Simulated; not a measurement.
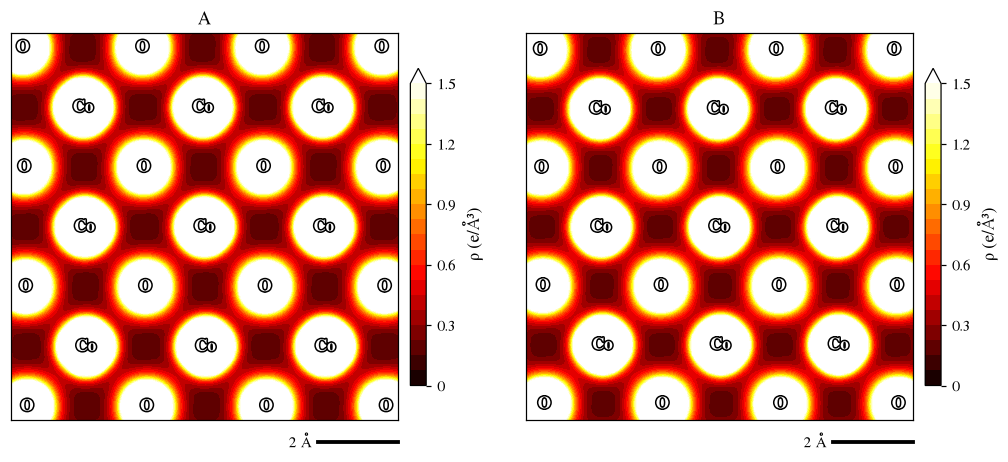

CoO. The valence electron density of two cells that differ in size, on the (001) plane of each (indices in the axes of the calculation cell), at one length scale and on one colour scale; one has 9.2 and the other 9.6 Å³ an atom.

Theory: Kohn-Sham DFT of a periodic cell, PBE, built-in PAW.

In a PAW calculation such maps are meaningful between the atoms, not at the nuclei.

The larger cell:

```yaml
crystal:
  lattice:
    - [-1.50800, 1.50800, 2.10725]
    - [1.50800, -1.50800, 2.10725]
    - [1.50800, 1.50800, -2.10725]
  atoms:
    - { symbol: Co, position: [0.00000, 0.00000, 0.00000] }
    - { symbol: O, position: [0.50000, 0.50000, 0.00000] }
```

The smaller cell: a = 2.958 Å, b = 2.958 Å, c = 2.958 Å, α = 119.60°, β = 119.60°, γ = 90.69°.

Question: Which panel shows the smaller cell, and what does the compression change?

Answer: Panel B is the smaller cell, by 4 % in volume. From the larger cell to the smaller, the shortest Co–O contact goes from 2.11 to 2.08 Å, and the density at its midpoint from 0.44 to 0.47 e/Å³; the pressure goes from 0.0 to 7 GPa; the largest moment (Co) goes from 2.5 to 2.4 μB.

Cost: of two timed runs behind this (PBE single point; inputs of 2 atoms), the shorter took 9.8 s of wall time and the longer 9.9 s, on one thread of Intel Xeon at 2.3 GHz. Launch command: `dft run input.yaml --threads 1 --pin off --max-ram 3584MiB --backend cpu --events-out ev --progress --plain --runs-dir out`. The hosts were shared, so the times are rough. The program was a development build.
